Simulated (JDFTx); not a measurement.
**Single-point calculation at one volume of an equation of state of HfN**

- system: HfN (4 atoms in the cell)
- method: Kohn-Sham DFT of a periodic cell, PBE, PseudoDojo-SR-PBE-0.5-standard, no spin polarisation (JDFTx 1.7.0 (patched build))

The structure derives from a Materials Project entry. It belongs to a series of runs on one base structure; here: volume scaled by 0.96.

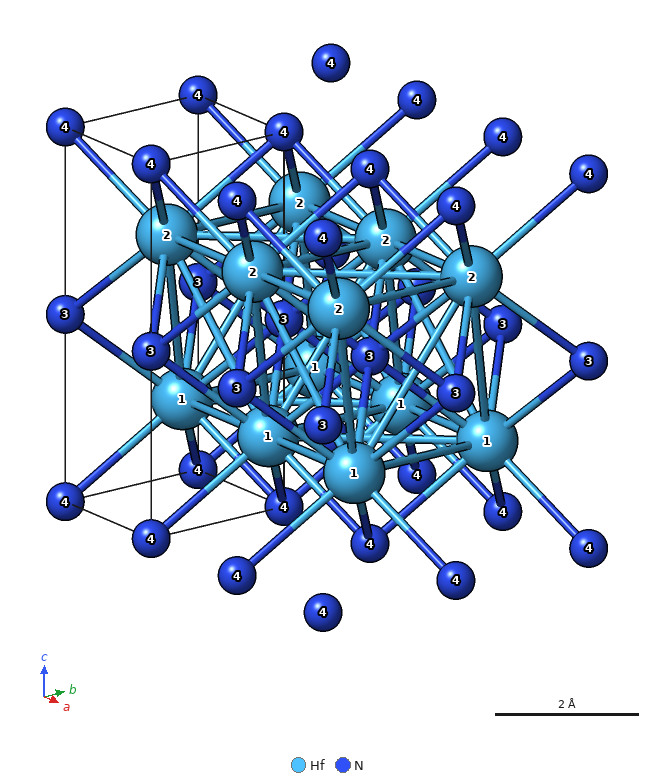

Fig. 1: The structure as given in the input (ball-and-stick view of the cell of the calculation, repeated 3 × 2 × 1, seen slightly off an axis; atoms are numbered from 1 in the order of the input). An atom can appear more than once, as a periodic image. Near neighbours in the periodic cell (some may lie outside the picture): Hf has 12 Hf at 3.09 to 3.21 Å and 6 N at 2.23 Å; N has 6 Hf at 2.23 Å.

### Summary

- outcome: converged
- space group (tolerance 0.01 Å): P6₃/mmc (194)
- electrons treated: 34
- free energy: −3275.2756 eV
- Fermi energy: 19.201 eV
- gap on the k-point mesh: none (metallic)
- pressure: 17.96 GPa
- largest force (length of the vector): under 0.001 eV/Å
- hardware: 1 thread of Intel Xeon (Sapphire Rapids), 16 GiB of memory available, shared host
- wall time: 2.1 min
- peak memory: 0.33 GiB

Spin–orbit coupling is left out, which matters for Hf. The cell is under a pressure of 18.0 GPa at this level, so it is not at its volume of zero pressure.

### The input
```
lattice \
    5.8421879433    -2.9210939716     0.0000000000 \
    0.0000000000     5.0594831726     0.0000000000 \
    0.0000000000     0.0000000000    10.0978633847
coords-type Lattice
ion Hf     0.3333333333     0.6666666667     0.2500000000 1
ion Hf     0.6666666667     0.3333333333     0.7500000000 1
ion N      0.0000000000     0.0000000000     0.5000000000 1
ion N      0.0000000000     0.0000000000     0.0000000000 1

ion-species pseudo/Hf.upf
ion-species pseudo/N.upf
elec-cutoff 42 336
elec-ex-corr gga-PBE
kpoint-folding 10 10 5
elec-smearing Fermi 0.0018374661
elec-n-bands 24
electronic-SCF nIterations 100 energyDiffThreshold 1e-09
electronic-minimize nIterations 30 energyDiffThreshold 1e-7
forces-output-coords Cartesian

dump-name run.$VAR
dump End Ecomponents EigStats BandEigs Kpoints Forces Stress
```

Command:
```bash
jdftx -c 1 -i HfN.in -o HfN.out
```

### Log
```
*************** JDFTx 1.7.0 (patched build) ***************

Input parsed successfully to the following command list (including defaults):
[... the input with its defaults ...]

---------- Setting up symmetries ----------

Found 24 point-group symmetries of the bravais lattice
Found 24 space-group symmetries with basis
Applied RMS atom displacement 2.38506e-10 bohrs to make symmetries exact.

---------- Initializing the Grid ----------
R =
[      5.84219     -2.92109            0  ]
[            0      5.05948            0  ]
[            0            0      10.0979  ]
unit cell volume = 298.477
G =
[    1.07548   0.620932         -0  ]
[          0    1.24186          0  ]
[          0         -0   0.622229  ]
Minimum fftbox size, Smin = [  52  52  84  ]
Chosen fftbox size, S = [  54  54  84  ]

---------- Initializing tighter grid for wavefunction operations ----------
R =
[      5.84219     -2.92109            0  ]
[            0      5.05948            0  ]
[            0            0      10.0979  ]
unit cell volume = 298.477
G =
[    1.07548   0.620932         -0  ]
[          0    1.24186          0  ]
[          0         -0   0.622229  ]
Minimum fftbox size, Smin = [  36  36  60  ]
Chosen fftbox size, S = [  36  36  60  ]

---------- Exchange Correlation functional ----------
Initalized PBE GGA exchange.
Initalized PBE GGA correlation.

---------- Setting up pseudopotentials ----------
Width of ionic core gaussian charges (only for fluid interactions / plotting) set to 0

Reading pseudopotential file 'pseudo/Hf.upf':
  'Hf' pseudopotential, 'PBE' functional
  Generated using ONCVPSP code by D. R. Hamann
  12 valence electrons, 4 orbitals, 8 projectors, 1001 radial grid points, with lMax = 3
    5S    l: 0   occupation:  2.0   eigenvalue: -2.462799
    5P    l: 1   occupation:  6.0   eigenvalue: -1.307320
    5D    l: 2   occupation:  2.0   eigenvalue: -0.098817
    6S    l: 0   occupation:  2.0   eigenvalue: -0.187732
  Core radius for overlap checks: 2.38 bohrs.

Reading pseudopotential file 'pseudo/N.upf':
  'N' pseudopotential, 'PBE' functional
  Generated using ONCVPSP code by D. R. Hamann
  5 valence electrons, 2 orbitals, 4 projectors, 1001 radial grid points, with lMax = 1
    2S    l: 0   occupation:  2.0   eigenvalue: -0.682907
    2P    l: 1   occupation:  3.0   eigenvalue: -0.260548
  Core radius for overlap checks: 1.31 bohrs.

Initialized 2 species with 4 total atoms.

Folded 1 k-points by 10x10x5 to 500 k-points.

---------- Setting up k-points, bands, fillings ----------
Reduced to 42 k-points under symmetry.
Computing the number of bands and number of electrons
Calculating initial fillings.
nElectrons:  34.000000   nBands: 24   nStates: 42

----- Setting up reduced wavefunction bases (one per k-point) -----
average nbasis = 3880.818 , ideal nbasis = 3880.423

---------- Setting up ewald sum ----------
Optimum gaussian width for ewald sums = 2.116105 bohr.
Real space sum over 847 unit cells with max indices [  5  5  3  ]
Reciprocal space sum over 3211 terms with max indices [  6  6  9  ]

---------- Allocating electronic variables ----------
Initializing wave functions:  linear combination of atomic orbitals
Hf pseudo-atom occupations:   s ( 2 2 )  p ( 6 )  d ( 2 )
N pseudo-atom occupations:   s ( 2 )  p ( 3 )
	FillingsUpdate:  mu: +0.756841207  nElectrons: 34.000000
LCAOMinimize: Iter:   0  F: -119.9232908746769937  |grad|_K:  6.989e-03  alpha:  1.000e+00
	FillingsUpdate:  mu: +0.732776127  nElectrons: 34.000000
LCAOMinimize: Iter:   1  F: -120.2166827877697983  |grad|_K:  2.625e-03  alpha:  2.288e-01  linmin: -5.031e-01  cgtest:  8.992e-01
LCAOMinimize: Encountered beta<0, resetting CG.
[... 9 lines of inner loops ...]
LCAOMinimize: Iter:   6  F: -120.2564027619055338  |grad|_K:  4.418e-07  alpha:  6.345e-01  linmin:  3.218e-05  cgtest: -9.403e-04
	FillingsUpdate:  mu: +0.728327256  nElectrons: 34.000000
LCAOMinimize: Iter:   7  F: -120.2564027633535062  |grad|_K:  3.065e-08  alpha:  4.200e-01  linmin:  4.512e-04  cgtest:  9.492e-04
LCAOMinimize: Converged (|Delta F|<1.000000e-06 for 2 iters).

-------- Electronic minimization -----------
Will mix electronic density at each iteration.
	FillingsUpdate:  mu: +0.728327256  nElectrons: 34.000000
	FillingsUpdate:  mu: +0.711835023  nElectrons: 34.000000
SCF: Cycle:  0   F: -120.355601309676032   dF: -9.920e-02   |Residual|: 1.181e-01   |deigs|: 1.389e-02
	FillingsUpdate:  mu: +0.708551936  nElectrons: 34.000000
SCF: Cycle:  1   F: -120.363451776584313   dF: -7.850e-03   |Residual|: 3.908e-02   |deigs|: 8.376e-03
	FillingsUpdate:  mu: +0.706700191  nElectrons: 34.000000
SCF: Cycle:  2   F: -120.364051819121372   dF: -6.000e-04   |Residual|: 1.581e-02   |deigs|: 4.928e-03
	FillingsUpdate:  mu: +0.705599881  nElectrons: 34.000000
SCF: Cycle:  3   F: -120.364151493229571   dF: -9.967e-05   |Residual|: 3.317e-03   |deigs|: 2.874e-03
	FillingsUpdate:  mu: +0.705662849  nElectrons: 34.000000
SCF: Cycle:  4   F: -120.364153702387966   dF: -2.209e-06   |Residual|: 1.453e-03   |deigs|: 4.337e-04
	FillingsUpdate:  mu: +0.705655416  nElectrons: 34.000000
SCF: Cycle:  5   F: -120.364157406649596   dF: -3.704e-06   |Residual|: 4.319e-04   |deigs|: 1.404e-04
	FillingsUpdate:  mu: +0.705641609  nElectrons: 34.000000
SCF: Cycle:  6   F: -120.364157887550761   dF: -4.809e-07   |Residual|: 1.117e-04   |deigs|: 8.365e-05
	FillingsUpdate:  mu: +0.705638973  nElectrons: 34.000000
SCF: Cycle:  7   F: -120.364157998303497   dF: -1.108e-07   |Residual|: 2.693e-05   |deigs|: 2.002e-05
	FillingsUpdate:  mu: +0.705640697  nElectrons: 34.000000
SCF: Cycle:  8   F: -120.364158045453863   dF: -4.715e-08   |Residual|: 1.835e-05   |deigs|: 2.386e-05
	FillingsUpdate:  mu: +0.705640503  nElectrons: 34.000000
SCF: Cycle:  9   F: -120.364158062411462   dF: -1.696e-08   |Residual|: 1.496e-05   |deigs|: 1.742e-05
	FillingsUpdate:  mu: +0.705639979  nElectrons: 34.000000
SCF: Cycle: 10   F: -120.364158068752658   dF: -6.341e-09   |Residual|: 9.439e-06   |deigs|: 3.127e-05
	FillingsUpdate:  mu: +0.705639762  nElectrons: 34.000000
SCF: Cycle: 11   F: -120.364158071221183   dF: -2.469e-09   |Residual|: 1.194e-06   |deigs|: 2.230e-05
	FillingsUpdate:  mu: +0.705639802  nElectrons: 34.000000
SCF: Cycle: 12   F: -120.364158071883097   dF: -6.619e-10   |Residual|: 1.365e-06   |deigs|: 1.699e-05
	FillingsUpdate:  mu: +0.705639768  nElectrons: 34.000000
SCF: Cycle: 13   F: -120.364158072226445   dF: -3.433e-10   |Residual|: 4.776e-07   |deigs|: 4.064e-05
SCF: Converged (|Delta E|<1.000000e-09 for 2 iters).

Setting wave functions to eigenvectors of Hamiltonian

# Stress tensor in Cartesian coordinates [Eh/a0^3]:
[ -0.000613867            0            0  ]
[            0 -0.000613867            0  ]
[            0            0 -0.000603465  ]

# Ionic positions in lattice coordinates:
ion Hf   0.333333333333333   0.666666666666667   0.250000000000000 1
ion Hf   0.666666666666667   0.333333333333333   0.750000000000000 1
ion N   0.000000000000000   0.000000000000000   0.500000000000000 1
ion N   0.000000000000000   0.000000000000000   0.000000000000000 1

# Forces in Cartesian coordinates:
force Hf  -0.000000000000000  -0.000000000000000   0.000000000000000 1
force Hf   0.000000000000000   0.000000000000000   0.000000000000000 1
force N  -0.000000000000000  -0.000000000000000  -0.000000000000000 1
force N   0.000000000000000   0.000000000000000   0.000000000000000 1

# Energy components:
   Eewald =     -107.4442683231325049
       EH =       13.2499431793565083
     Eloc =      -51.8628445848653357
      Enl =        3.4877703977754084
      Exc =      -34.9274391930747186
 Exc_core =       13.4518785788846866
       KE =       43.6812340423889367
-------------------------------------
     Etot =     -120.3637259026670137
       TS =        0.0004321695594374
-------------------------------------
        F =     -120.3641580722264450

IonicMinimize: Iter:   0  F: -120.364158072226445  |grad|_K:       -nan
IonicMinimize: None of the convergence criteria satisfied after 0 iterations.

#--- Lowdin population analysis ---
# oxidation-state Hf +0.685 +0.685
# oxidation-state N -0.628 -0.628

Dumping 'run.eigStats' ...
	eMin: -1.582932 at state 0 ( [ +0.000000 +0.000000 +0.000000 ] spin 0 )
	HOMO: +0.702894 at state 4 ( [ +0.000000 +0.100000 +0.200000 ] spin 0 )
	mu  : +0.705640
	LUMO: +0.705773 at state 41 ( [ +0.300000 +0.300000 +0.400000 ] spin 0 )
	eMax: +0.963684 at state 33 ( [ +0.200000 +0.300000 +0.000000 ] spin 0 )
	HOMO-LUMO gap: +0.002879
	Optical gap  : +0.022062 at state 4 ( [ +0.000000 +0.100000 +0.200000 ] spin 0 )
Done!
```
